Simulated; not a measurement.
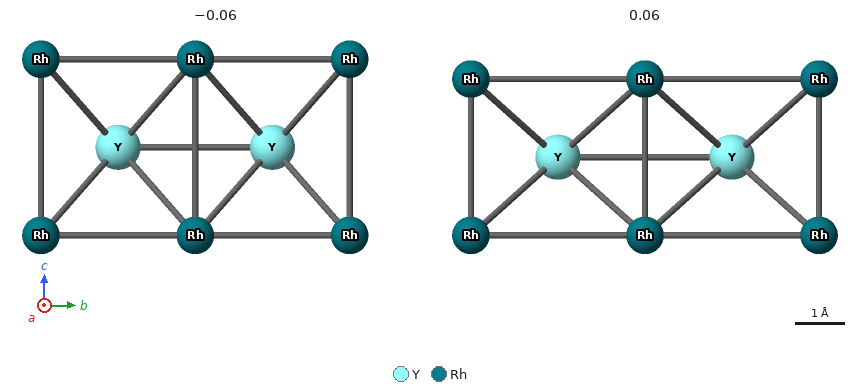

A crystal of YRh (set up in Pm-3m), under biaxial strain in the a–b plane (c relaxed, atoms fixed by symmetry), with energies (extrapolated to zero smearing) counted from the relaxed crystal, which is the row at zero. The picture shows the first and the last member. The picture is a ball-and-stick view of the cell of the calculation, repeated 1 × 2 × 1 with one cell outlined, seen along the a axis.

Computed with an electronic-structure code: DFT PBEsol, scalar-relativistic, plane waves, PAW. Settings: plane-wave cutoff 420 eV; k-point mesh 16 × 16 × 16; occupations gaussian; smearing width 0.1 eV; no spin polarisation; force threshold 0.008 eV/Å.

| strain | energy (meV/atom) | a (Å) | c (Å) |
| --- | --- | --- | --- |
| −0.06 | 66.05 | 3.180 | 3.630 |
| −0.04 | ? | ? | ? |
| −0.02 | 3.96 | 3.316 | 3.472 |
| 0.0 | 0.00 | 3.383 | 3.383 |
| 0.02 | 6.10 | 3.451 | 3.308 |
| 0.04 | 29.82 | 3.519 | 3.258 |
| 0.06 | 72.71 | 3.586 | 3.221 |

### Estimate the missing row from the others, and compare with the calculation.

A parabola through three neighbouring rows (−0.06, −0.02, 0.0) gives, with Lagrange weights, (0.3333)(66.05) + (1.0000)(3.96) + (−0.3333)(0.00) = 25.97 meV/atom. The calculation gives 26.24 meV/atom (a = 3.248 Å, c = 3.548 Å). The estimate is 0.27 meV/atom too low. From the first member to the last: Y–Y 3.630 → 3.221 Å, Rh–Rh 3.630 → 3.221 Å, Y–Y 3.180 → 3.586 Å.

The whole series:

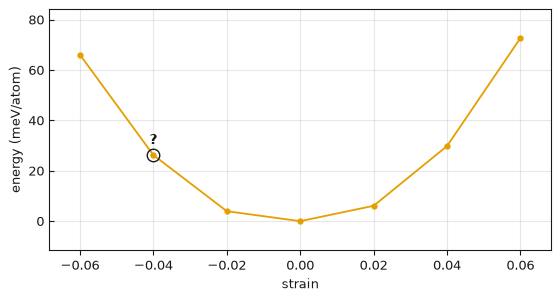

Whether another phase lies lower wasn't checked.

Wall time of the runs with 2 atoms in the input, where recorded: PBEsol single point, 5.4 s; PBEsol cell relaxation (6 runs), 71 to 79 s each. They ran on one thread of Arm Neoverse V1. Launch command: `dft run input.yaml --threads 1 --pin off --max-ram 2560MiB --backend cpu --events-out ev --progress --plain --runs-dir out`. This isn't a like-for-like benchmark. The hosts were shared, so the times are rough. The program was a development build.
